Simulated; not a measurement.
**Geometry relaxation of Mo16P15N (part 1 of 3)**

System: Mo16P15N (defect cell, 32 atoms in the cell).
Method: DFT PBE, scalar-relativistic, plane waves, PAW, no spin polarisation.

The structure derives from an entry of the Crystallography Open Database. It belongs to a series of runs on one base structure; here: N on a P site (d), charge +0, atoms relaxed at the host's cell. Figures and captions count atoms from 1; the log counts them from 0 in places.

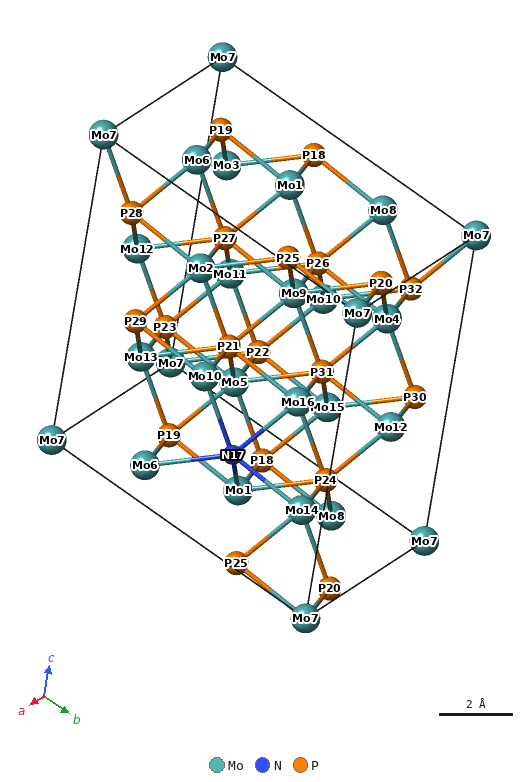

*The input geometry (ball-and-stick view of the cell of the calculation, seen slightly off an axis; atoms are numbered from 1 in the order of the input).*

Near neighbours in the crystal (not all of them lie inside the picture): Mo has 1 N at 2.46 Å and 5 P at 2.46 Å; Mo has 6 P at 2.46 Å; N has 6 Mo at 2.46 Å; P has 6 Mo at 2.46 Å.

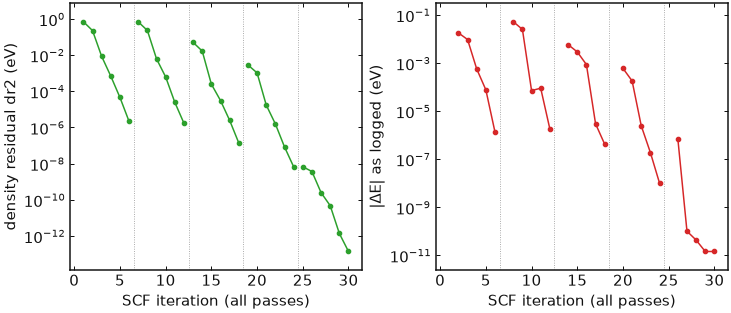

*Convergence of the self-consistent field: density residual dr2 and size of the energy change against the SCF iteration. The dotted lines part the SCF passes of the relaxation: geometry steps, rejected trials and re-solves on a re-selected basis.*

The 5 passes take 6 iterations each, 30 in all.

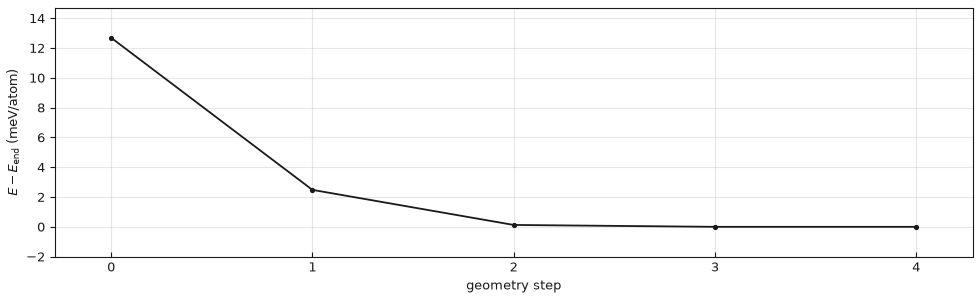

*Progress of the relaxation, step by step (the first geometry is step 0 here and step 1 in the log).*

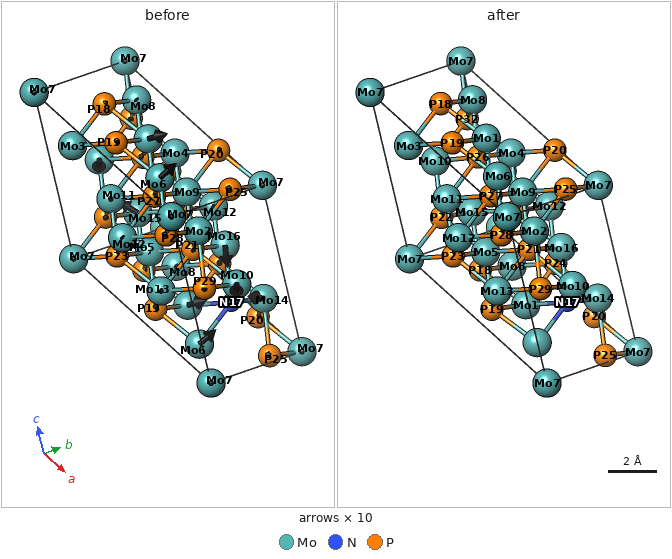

*Before (left) and after (right) the relaxation, at one scale (ball-and-stick view of the cell of the calculation, seen slightly off an axis). The black arrows give the displacements, magnified 10 times.*

The largest moves, 0.099 Å, are those of Mo1, Mo6, Mo10 and Mo16. By element the largest moves are Mo 0.099 Å, P 0.025 Å, N 0.001 Å. The cell stays as it was. Distances before and after: Mo10–N17 2.460 → 2.367 Å, Mo10–P29 2.460 → 2.520 Å, Mo10–P26 2.460 → 2.512 Å, Mo10–P22 2.460 → 2.432 Å. Among the angles that change: Mo6–P28–Mo16 135.3° → 139.7°, P21–Mo16–P28 135.3° → 131.3°, Mo6–P22–Mo10 82.4° → 78.8°. Over 4 geometry steps the energy falls by 12.7 meV per atom. The largest force component goes from 1.1 to 0.015 eV/Å. (Atoms are counted from 1 in the order of the input.)

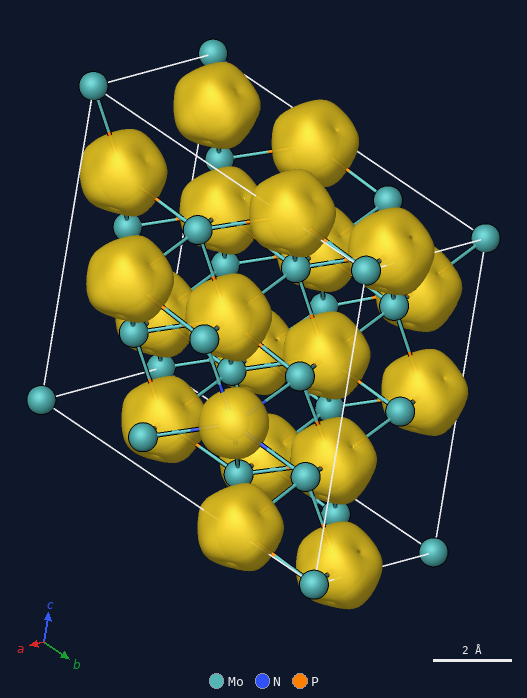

*Isosurface of the electron localisation function at 0.65 (yellow), seen slightly off an axis. Core shells and regions of very low density are left out. Sticks mark near contacts. The outline is the calculation cell.*

Profiles from the grid: Mo–N (2.37 Å): the ELF is about 0.20 at the midpoint (no shared pair; the contact is polar). Mo–P (2.43 Å): the ELF is about 0.45 at the midpoint. The fields are those of the smooth PAW valence density.

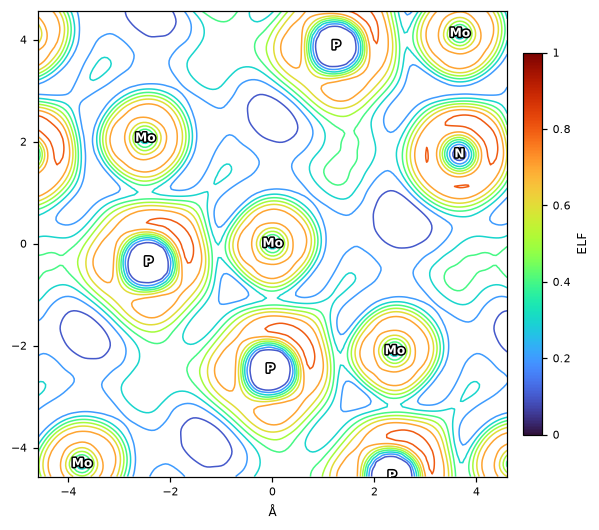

*ELF on the (001) plane of the calculation cell.*

Mo–N (2.37 Å): the ELF is about 0.20 at the midpoint; no shared pair; the contact is polar. Mo–P (2.46 Å): the ELF is about 0.45 at the midpoint. Mo–P (2.46 Å): the ELF is about 0.45 at the midpoint. The strong features right at Mo lie inside the PAW spheres (semicore, d or f shells) and say nothing about bonding.

The input that produced these results follows, with the program's output.

Input:
```yaml
crystal:
  lattice:
    - [1.0e-10, -5.6136513309, 6.3904533237]
    - [1.0e-10, -5.6136513309, -6.3904533237]
    - [6.4820862141, 5.613651331, 0.0]
  atoms:
    - { symbol: Mo, position: [0.5, 0.5, 1.0] }
    - { symbol: Mo, position: [0.875, 0.375, 0.75] }
    - { symbol: Mo, position: [0.125, 0.125, 0.75] }
    - { symbol: Mo, position: [0.375, 0.875, 0.75] }
    - { symbol: Mo, position: [0.375, 0.375, 0.25] }
    - { symbol: Mo, position: [0.75, 0.25, 0.0] }
    - { symbol: Mo, position: [0.0, 0.0, 0.0] }
    - { symbol: Mo, position: [0.25, 0.75, 0.0] }
    - { symbol: Mo, position: [0.625, 0.625, 0.75] }
    - { symbol: Mo, position: [1.0, 0.5, 0.5] }
    - { symbol: Mo, position: [0.25, 0.25, 0.5] }
    - { symbol: Mo, position: [0.5, 1.0, 0.5] }
    - { symbol: Mo, position: [0.625, 0.125, 0.25] }
    - { symbol: Mo, position: [0.875, 0.875, 0.25] }
    - { symbol: Mo, position: [0.125, 0.625, 0.25] }
    - { symbol: Mo, position: [0.75, 0.75, 0.5] }
    - { symbol: "N", position: [0.8333333333, 0.5833333333, 0.25] }
    - { symbol: P, position: [0.2083333333, 0.4583333333, 1.0] }
    - { symbol: P, position: [0.4583333333, 0.2083333333, 1.0] }
    - { symbol: P, position: [0.7083333333, 0.9583333333, 1.0] }
    - { symbol: P, position: [0.7083333333, 0.4583333333, 0.5] }
    - { symbol: P, position: [0.0833333333, 0.3333333333, 0.25] }
    - { symbol: P, position: [0.3333333333, 0.0833333333, 0.25] }
    - { symbol: P, position: [0.5833333333, 0.8333333333, 0.25] }
    - { symbol: P, position: [0.9583333333, 0.7083333333, 0.0] }
    - { symbol: P, position: [0.3333333333, 0.5833333333, 0.75] }
    - { symbol: P, position: [0.5833333333, 0.3333333333, 0.75] }
    - { symbol: P, position: [0.8333333333, 0.0833333333, 0.75] }
    - { symbol: P, position: [0.9583333333, 0.2083333333, 0.5] }
    - { symbol: P, position: [0.2083333333, 0.9583333333, 0.5] }
    - { symbol: P, position: [0.4583333333, 0.7083333333, 0.5] }
    - { symbol: P, position: [0.0833333333, 0.8333333333, 0.75] }
basis:
  ecutwfc: 420
  xc_grid: 2
kpoints:
  mp_grid: { grid: [4, 4, 4], shift: [0.5, 0.5, 0.5] }
hamiltonian:
  xc: pbe
scf:
  occupations: { method: gaussian, width: 0.1 }
output:
  forces: true
  stress: false
  eigenvalues: true
  write_density: true
  write_potential: true
  elf: true
  volumetric_format: npy
relax:
  adjacent_minimum: "off"
  f_tol: 0.025
  max_steps: 45
```

Launched with:
```bash
dft run input.yaml --threads 4 --pin off --max-ram 10240MiB --backend cpu --events-out ev --progress --plain --runs-dir out
```

Log:
```
Engine: dft, aarch64-unknown-linux-gnu
Pseudopotentials: kind: paw
Pseudopotential: Mo, paw, valence charge 14, recommended cutoff 420 eV (normal), Mo.paw
Pseudopotential: N, paw, valence charge 5, recommended cutoff 420 eV (normal), N.paw
Pseudopotential: P, paw, valence charge 5, recommended cutoff 420 eV (normal), P.paw
Functional definition: PBE
  parameter kappa = 0.804
  parameter beta = 0.06672455060314922
  exchange = pbe_x(kappa = kappa, mu = beta*pi^2/3)
  correlation = pbe_c(beta = beta)
Crystal: 32 atoms, lattice volume = 465.074 Å³
Basis set: ecut = 420 eV, 9075 PW (Γ), exchange–correlation on 120×120×120 points (8 copies of the dense FFT grid, shifted against one another)
Bands: 184, of which v1, the nominal top of the filled ones, is band 152 counted from 1 (151 counted from 0)
Symmetry: 4 space group operations
Space group: Fmm2 (ITA 42), of the structure as read, at distance tolerance 7.7e-5 Å
k-points: 15 of 64 (time reversal used)
Non-local potential: Mo, projectors of the file, l = 0: 3, l = 1: 2, l = 2: 2, l = 3: 1
Non-local potential: N, projectors of the file, l = 0: 2, l = 1: 2, l = 2: 1
Non-local potential: P, projectors of the file, l = 0: 2, l = 1: 2, l = 2: 2
PAW form: soft (Blöchl's): semilocal exchange-correlation on the pseudo side does not see the compensation charge
PAW one-centre angular grid: Mo, 590 points (default); XC on 64 Gauss nodes
PAW one-centre angular grid: N, 110 points (default); XC on 64 Gauss nodes
PAW one-centre angular grid: P, 110 points (default); XC on 64 Gauss nodes
Initial density: superposition of atomic densities (neutral atoms: chi_scale 0, normalization atom), corrected by the library's trained network
Initial wavefunctions: pseudopotential atomic-orbital guess
Functional: x = pbe(κ = 0.804, μ = 0.2195149727645171), c = pbe(β = 0.06672455060314922)
SCF iter   1: F=—  HF=-91034.729809 eV  |F-HF|=—  |Δ(HF+E_count)|=         —  Δρ=9.13e-3  dr2=7.11e-1  ethr=1.77e-3  ⟨swp⟩=6.0  Hψ=10432  notcnv=0
preconditioner: auto → Kerker (q_TF=auto, 2.542 Å⁻¹)  [metal: Δε(μ)=0.011 eV  Ē_g=6.609 eV  σ=0.100 eV  W_gap=0.06  n_scr=136 (ndim 8)  ℏωp=22.8 eV  f_vac=0.000  D(μ)=15.80/eV (n_scr^D=128)]
SCF iter   2: F=—  HF=-91034.711636 eV  |F-HF|=—  |Δ(HF+E_count)|=   1.82e-2  Δρ=4.91e-3  dr2=2.29e-1  ethr=2.34e-4  ⟨swp⟩=1.3  Hψ=3191  notcnv=0
SCF iter   3: F=—  HF=-91034.701991 eV  |F-HF|=—  |Δ(HF+E_count)|=   9.64e-3  Δρ=7.42e-4  dr2=8.58e-3  ethr=7.54e-5  ⟨swp⟩=2.0  Hψ=3163  notcnv=0
SCF iter   4: F=—  HF=-91034.701415 eV  |F-HF|=—  |Δ(HF+E_count)|=   5.76e-4  Δρ=2.23e-4  dr2=6.89e-4  ethr=2.82e-6  ⟨swp⟩=2.0  Hψ=4084  notcnv=0  defer=5
SCF iter   5: F=—  HF=-91034.701337 eV  |F-HF|=—  |Δ(HF+E_count)|=   7.79e-5  Δρ=7.81e-5  dr2=4.59e-5  ethr=2.27e-7  ⟨swp⟩=2.0  Hψ=3752  notcnv=0  defer=5
SCF iter   6: F=-91034.701335 eV  HF=-91034.701336 eV  |F-HF|=4.36e-7  |Δ(HF+E_count)|=   1.36e-6  Δρ=1.72e-5  dr2=2.16e-6  ethr=5.14e-9  ⟨swp⟩=15.4  Hψ=25539  notcnv=0
SCF 1 converged in 6 iterations: F = -91034.701335 eV  dr2 = 2.16e-6
  greatest PAW one-centre occupation: 0.998 electrons in one spin orbital (limit 2), on the Mo atom at site 12 (counted from 0), in its partial waves of l = 0
relax step   1: F+E_penalty+E_count = -91034.70133531 eV  Δ(F+E_penalty+E_count) = +0.000e0 eV  max|allowed force component| = 1.065e0 eV/Å  Δτ_max = 0.0000 Å  (6 SCF iters, dr2 threshold 1.56e-5 eV, accepted)
Initial density: handed on by an earlier stage of this run
Initial wavefunctions: those handed on with the density
iter 1 solved again at ethr=2.25e-4 eV; its pass at ethr=3.10e-3 eV (dr2=6.83e-1 eV) is discarded
SCF iter   1: F=—  HF=-91035.106922 eV  |F-HF|=—  |Δ(HF+E_count)|=         —  Δρ=9.90e-3  dr2=6.94e-1  ethr=2.25e-4  ⟨swp⟩=1.0  Hψ=8591  notcnv=0  defer=332
preconditioner: auto → Kerker (q_TF=auto, 2.542 Å⁻¹)  [metal: Δε(μ)=0.001 eV  Ē_g=6.625 eV  σ=0.100 eV  W_gap=0.01  n_scr=136 (ndim 8)  ℏωp=22.8 eV  f_vac=0.000  D(μ)=17.06/eV (n_scr^D=144)]
SCF iter   2: F=—  HF=-91035.053617 eV  |F-HF|=—  |Δ(HF+E_count)|=   5.33e-2  Δρ=5.57e-3  dr2=2.33e-1  ethr=2.25e-4  ⟨swp⟩=1.0  Hψ=2405  notcnv=0  defer=332
SCF iter   3: F=—  HF=-91035.028084 eV  |F-HF|=—  |Δ(HF+E_count)|=   2.55e-2  Δρ=6.83e-4  dr2=6.29e-3  ethr=7.67e-5  ⟨swp⟩=2.0  Hψ=3224  notcnv=0  defer=332
SCF iter   4: F=—  HF=-91035.028156 eV  |F-HF|=—  |Δ(HF+E_count)|=   7.23e-5  Δρ=2.12e-4  dr2=6.24e-4  ethr=2.07e-6  ⟨swp⟩=2.0  Hψ=3700  notcnv=0  defer=338
iter 5 did not close the SCF: its close was put off for the readings that it lacked (scf_convergence_deferred on its scf_iter line)
SCF iter   5: F=-91035.028053 eV  HF=-91035.028065 eV  |F-HF|=1.23e-5  |Δ(HF+E_count)|=   9.09e-5  Δρ=5.59e-5  dr2=2.48e-5  ethr=2.05e-7  ⟨swp⟩=2.0  Hψ=3491  notcnv=0  defer=338
SCF iter   6: F=-91035.028063 eV  HF=-91035.028064 eV  |F-HF|=5.90e-7  |Δ(HF+E_count)|=   1.85e-6  Δρ=1.55e-5  dr2=1.72e-6  ethr=8.16e-9  ⟨swp⟩=15.4  Hψ=23003  notcnv=0
SCF 2 converged in 6 iterations: F = -91035.028063 eV  dr2 = 1.72e-6
relax step   2: F+E_penalty+E_count = -91035.02806292 eV  Δ(F+E_penalty+E_count) = -3.267e-1 eV  max|allowed force component| = 4.329e-1 eV/Å  Δτ_max = 0.1277 Å  (6 SCF iters, dr2 threshold 7.09e-5 eV, accepted)
SCF iter   1: F=—  HF=-91035.111431 eV  |F-HF|=—  |Δ(HF+E_count)|=         —  Δρ=3.44e-3  dr2=5.11e-2  ethr=3.26e-4  ⟨swp⟩=2.3  Hψ=4757  notcnv=0  defer=351
preconditioner: auto → Kerker (q_TF=auto, 2.542 Å⁻¹)  [metal: Δε(μ)=0.006 eV  Ē_g=6.621 eV  σ=0.100 eV  W_gap=0.03  n_scr=136 (ndim 8)  ℏωp=22.8 eV  f_vac=0.000  D(μ)=16.41/eV (n_scr^D=128)]
SCF iter   2: F=—  HF=-91035.105516 eV  |F-HF|=—  |Δ(HF+E_count)|=   5.91e-3  Δρ=2.00e-3  dr2=1.69e-2  ethr=1.68e-5  ⟨swp⟩=1.0  Hψ=3180  notcnv=0  defer=351
SCF iter   3: F=—  HF=-91035.102566 eV  |F-HF|=—  |Δ(HF+E_count)|=   2.95e-3  Δρ=2.09e-4  dr2=2.49e-4  ethr=5.57e-6  ⟨swp⟩=2.0  Hψ=3459  notcnv=0  defer=351
SCF iter   4: F=—  HF=-91035.103443 eV  |F-HF|=—  |Δ(HF+E_count)|=   8.77e-4  Δρ=5.45e-5  dr2=3.10e-5  ethr=8.20e-8  ⟨swp⟩=2.1  Hψ=3728  notcnv=0  defer=351
iter 5 did not close the SCF: its close was put off for the readings that it lacked (scf_convergence_deferred on its scf_iter line)
SCF iter   5: F=-91035.103439 eV  HF=-91035.103440 eV  |F-HF|=1.67e-6  |Δ(HF+E_count)|=   3.02e-6  Δρ=1.52e-5  dr2=2.48e-6  ethr=1.02e-8  ⟨swp⟩=2.1  Hψ=3299  notcnv=0  defer=351
SCF iter   6: F=-91035.103440 eV  HF=-91035.103440 eV  |F-HF|=6.86e-8  |Δ(HF+E_count)|=   4.24e-7  Δρ=3.96e-6  dr2=1.39e-7  ethr=8.16e-10  ⟨swp⟩=13.8  Hψ=21248  notcnv=0
SCF 3 converged in 6 iterations: F = -91035.103440 eV  dr2 = 1.39e-7
relax step   3: F+E_penalty+E_count = -91035.10343975 eV  Δ(F+E_penalty+E_count) = -7.538e-2 eV  max|allowed force component| = 1.715e-1 eV/Å  Δτ_max = 0.0301 Å  (6 SCF iters, dr2 threshold 1.17e-5 eV, accepted)
```

Run time: the PBE relaxation behind this (32 atoms in its input) needed 5.2 min of wall time on 4 threads of Arm Neoverse V1, with a peak memory of 2.3 GiB. The machine was shared, and the program was a development build.
